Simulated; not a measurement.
```cif
data_structure
_symmetry_space_group_name_H-M 'P 1'
_symmetry_Int_Tables_number 1
_cell_length_a 2.8863
_cell_length_b 5.7893
_cell_length_c 3.0099
_cell_angle_alpha 90.000
_cell_angle_beta 90.000
_cell_angle_gamma 90.000
_cell_volume 50.30
loop_
_atom_site_label
_atom_site_type_symbol
_atom_site_fract_x
_atom_site_fract_y
_atom_site_fract_z
_atom_site_occupancy
In1 In 0.00000 0.00000 0.12786 1
Sb1 Sb 0.00000 0.50000 0.12214 1
```

Space group Pmm2; a point of a scan over the structure, not its minimum; a structure from a database of computed crystals, not necessarily the ambient phase; changed on purpose from its base cell (mode 4 frozen in at +0.000 Å, equal normal strain along x and y -0.0400); computed pressure about 6 GPa in this cell; PAW files of the earlier set (soft_1).

These are results of DFT LDA, scalar-relativistic, plane waves, PAW, not measurements.

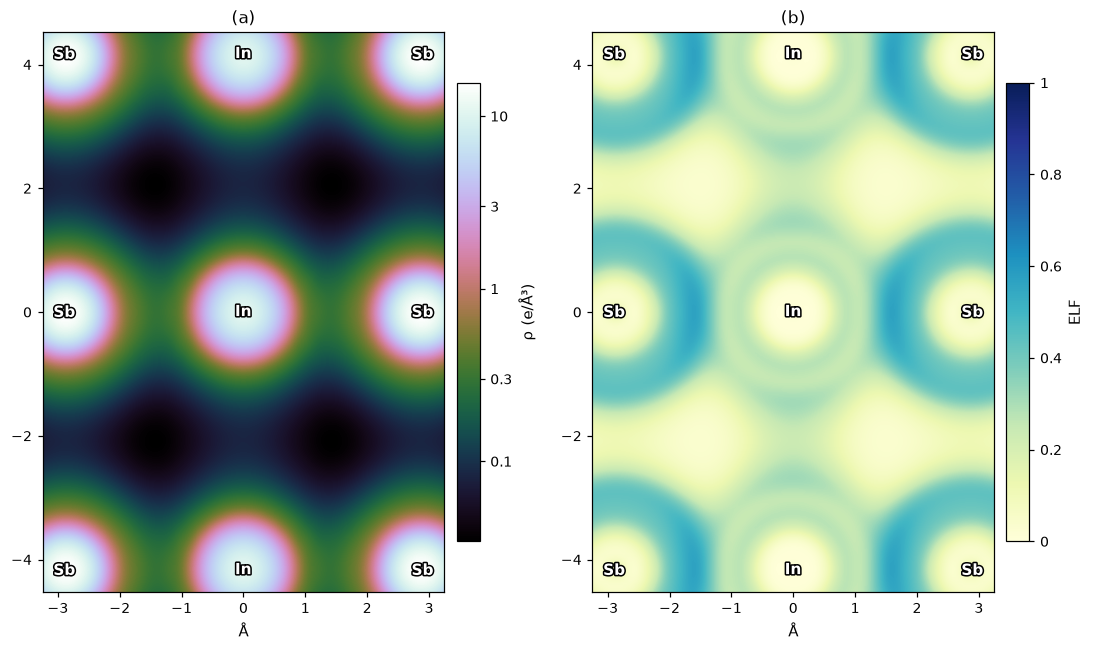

InSb. (a) valence electron density; (b) ELF on the (101̄) plane of the conventional cell.

Core electrons are frozen (PAW), and the valence fields are smoothed inside the atomic spheres.

**What do the fields say about this system?**

The plane passes through In and Sb nuclei.
In–Sb (2.89 Å): ρ at the midpoint is about 0.29 e/Å³; the ELF is about 0.50 at the midpoint.
Between the atoms the lowest density in this plane is 0.03 e/Å³.

Run time: the LDA single point behind this (2 atoms in its input) needed 34 s (wall time) on 2 threads of Arm Neoverse N1, with a peak memory of 0.55 GiB. Launch command: `dft run input.yaml --threads 2 --pin off --max-ram 4096MiB --backend cpu --events-out ev --progress --plain --runs-dir out`. The host was shared, and the program was a development build.
